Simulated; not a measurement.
Geometry relaxation, with input and output: Al7In7Sb13Te (part 4 of 4)

Continued. System: Al7In7Sb13Te (defect cell, 28 atoms in the cell). Method: DFT PBE, scalar-relativistic, plane waves, PAW, spin-polarised; cutoff 420 eV, 2×2×2 k-mesh, Gaussian smearing of 0.02 eV, collinear spins. The structure derives from a Materials Project entry. It belongs to a series of runs on one base structure; here: Te on a Sb site (a), charge +0, atoms relaxed at the host's cell.

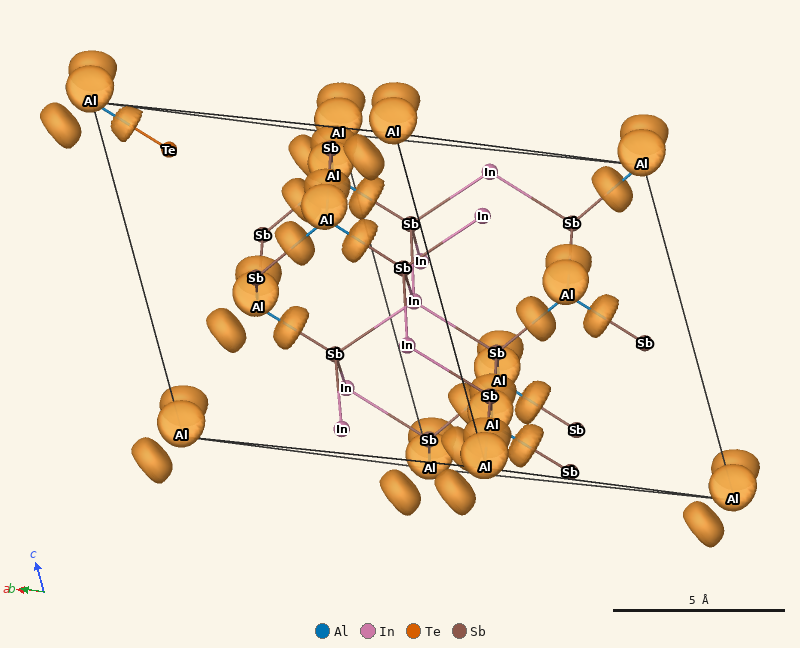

*Isosurface of the electron localisation function at 0.75 (orange), seen at an oblique angle. Core shells and regions of very low density are left out. Sticks mark near contacts. The outline is the calculation cell.*

Profiles from the grid: Al–Sb (2.69 Å): the ELF peaks at about 0.90 between the atoms, which marks a covalent bond. Al–Te (2.74 Å): the ELF peaks at about 0.85 between the atoms, as expected for localised, shared-pair bonding. In a PAW calculation such maps are meaningful between the atoms, not at the nuclei.

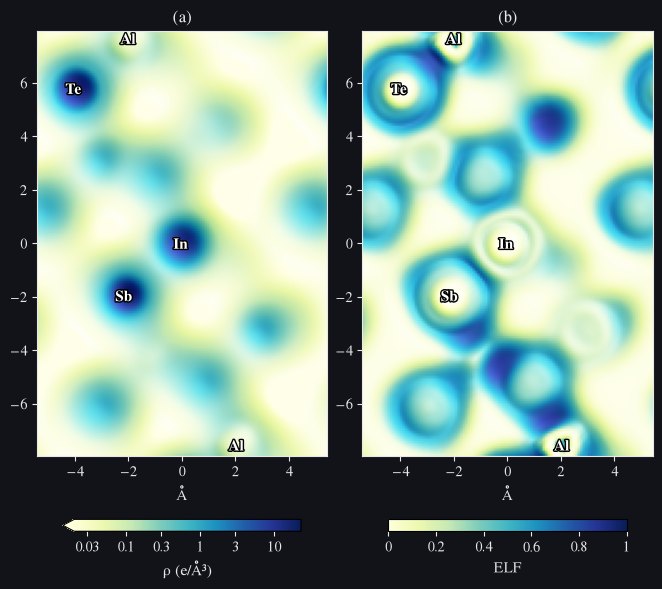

*(a) valence charge density (pseudo); (b) electron localisation function on the (011̄) plane of the calculation cell.*

Al–Te (2.74 Å): ρ is about 0.38 e/Å³ halfway; the ELF peaks at about 0.85 between the atoms, which marks a covalent bond. In–Sb (2.87 Å): ρ is about 0.33 e/Å³ halfway; the ELF peaks at about 0.65 between the atoms. Away from the nuclei the density in this plane falls to 0.009 e/Å³ at its lowest.

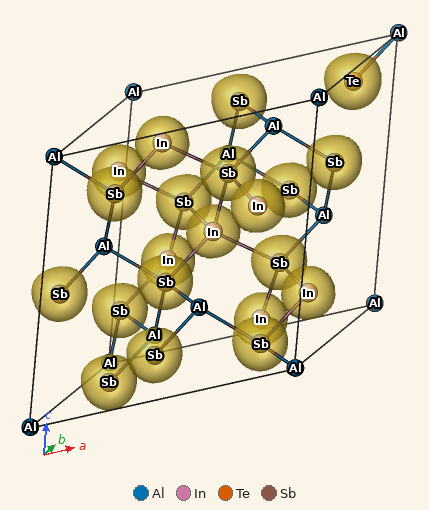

*Isosurface of the valence electron density at 0.5 e/Å³ (yellow), seen slightly off an axis. Sticks mark near contacts. The outline is the calculation cell.*

At this value the density breaks into separate islands; it holds about 70 % of the electrons treated as valence (semicore included). It is pinched off along the Al–Sb (2.69 Å), Al–Te (2.74 Å), In–Sb (2.82 Å) and In–Te (2.94 Å) contacts. On the grid the lowest density along these lines, outside the cores, is 0.3 e/Å³ (Al–Sb, 2.69 Å), 0.26 e/Å³ (Al–Te, 2.74 Å), 0.35 e/Å³ (In–Sb, 2.82 Å) and 0.29 e/Å³ (In–Te, 2.94 Å).

Summary

- outcome: converged
- electrons treated: 323
- free energy: −134229.1601 eV
- Fermi energy: 7.438 eV
- gap on the k-point mesh: none (metallic)
- net moment of the cell: 0.00 μB
- integrated absolute moment: 0.00 μB
- final volume: 928.87 Å³
- largest force (length of the vector) at the end: 0.009 eV/Å
- hardware: 4 threads of Intel Xeon @ 2.50GHz (Skylake/Cascade Lake), 192 GiB of memory available, shared host
- wall time: 4.8 min (CPU time 17 min)
- peak memory: 3.5 GiB

Notes

Warnings of the run: some starting moments were not kept.
